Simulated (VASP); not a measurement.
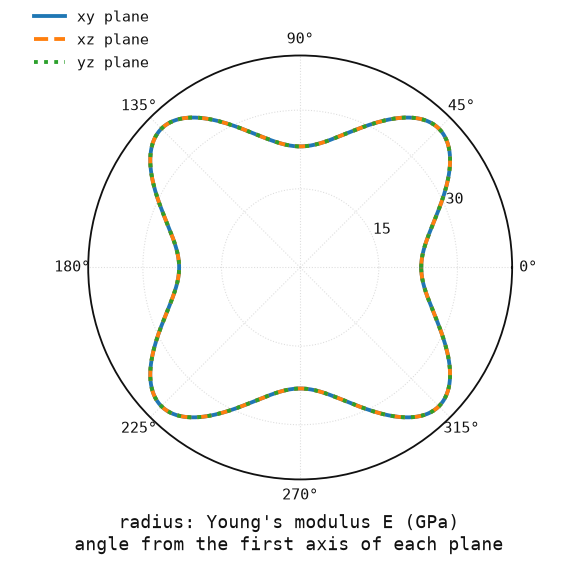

Plotted: Young's modulus as a function of direction in the xy, xz and yz planes.

How it was computed, with VASP 6.6.1: plane-wave DFT, no spin polarisation; elastic constants in Voigt order on the axes of the given cell. Level: PBE.

For which of these solids was it computed?
A. W, Im-3m (No. 229), 16.2 Å³/atom
B. BN, F-43m (No. 216), 6.0 Å³/atom
C. BeTe, F-43m (No. 216), 22.7 Å³/atom
D. CdTe, F-43m (No. 216), 36.4 Å³/atom

Answer. D, CdTe: E along x, y, z: 23.1, 23.1, 23.1 GPa. The others give: W, E along x, y, z: 367, 367, 367 GPa; BN, E along x, y, z: 719, 719, 719 GPa; BeTe, E along x, y, z: 76.3, 76.3, 76.3 GPa.

Timing: 4 timed runs behind this needed 41 s to 12 min of wall time each, on 1 to 4 MPI ranks of AMD EPYC 9R45 (Zen 5) or Intel Xeon Platinum 8488C (Sapphire Rapids). The hosts were shared with other jobs, which can slow a run.
